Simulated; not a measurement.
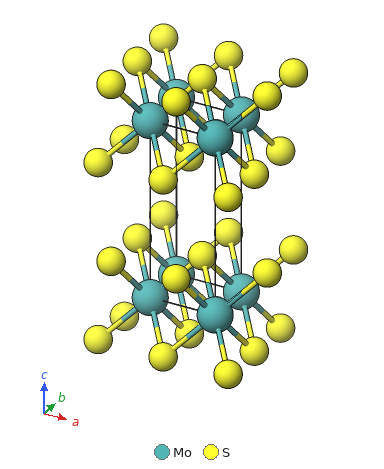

We look at a ball-and-stick model of the crystal slightly off an axis. The conventional unit cell is drawn as a box. Some neighbours outside the box are added. Cell: a = 3.14 Å, b = 3.14 Å, c = 6.12 Å, α = 90.00°, β = 90.00°, γ = 120.00°.

The model was built from a structure listed in the Materials Project. Earlier steps of the study may have refined or changed the cell and positions. A calculation with the program used it as input.

**Explain the picture.**

Formula: MoS₂. Space group: P-3m1 (No. 164). Lattice: primitive hexagonal. The structure is of the kind named cadmium iodide (CdI₂, 1T) type. In the cell are 1 Mo, 2 S, which makes 1 formula unit. Each Mo has six S in a distorted octahedral arrangement at about 2.4 Å. S bonds to three Mo in a trigonal pyramidal arrangement at about 2.4 Å. Some metal-metal contacts may not be counted. The contacts within bonding distance build MoS2 layers parallel to (001).

Electronic-structure method: unnamed code, DFT PBEsol, scalar-relativistic, plane waves, PAW. Parameters: a cutoff energy of 420 eV, the zone sampled with 18×18×8 points, Gaussian smearing of 0.1 eV, no spin polarisation.

**What is the electronic character?**

No gap: in this calculation bands cross the Fermi level.

**How charged are the atoms, by the Bader scheme?**

Mo +1.23 e; S -0.62 e.

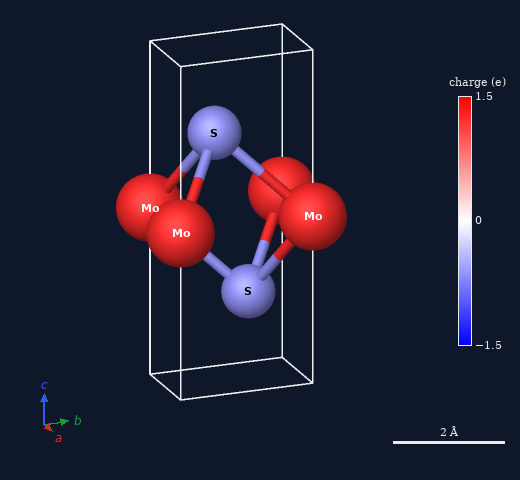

The atoms coloured by those charges. The run's cell of 3 atoms is drawn, so axes and origin can differ from the first picture.

**Is the structure relaxed at this level of theory?**

Yes. All forces vanish to within 0.01 eV/Å. The pressure is 0.0 GPa, close to zero.

The PBEsol single point behind this (3 atoms in its input) took 69 s of wall time on one thread of Intel Xeon Platinum 8259CL (Skylake/Cascade Lake), with a peak memory of 0.78 GiB. Launch command: `dft run input.yaml --threads 1 --pin off --max-ram 2560MiB --backend cpu --events-out ev --progress --plain --runs-dir out`. The host was shared with other jobs. The program was a development build.
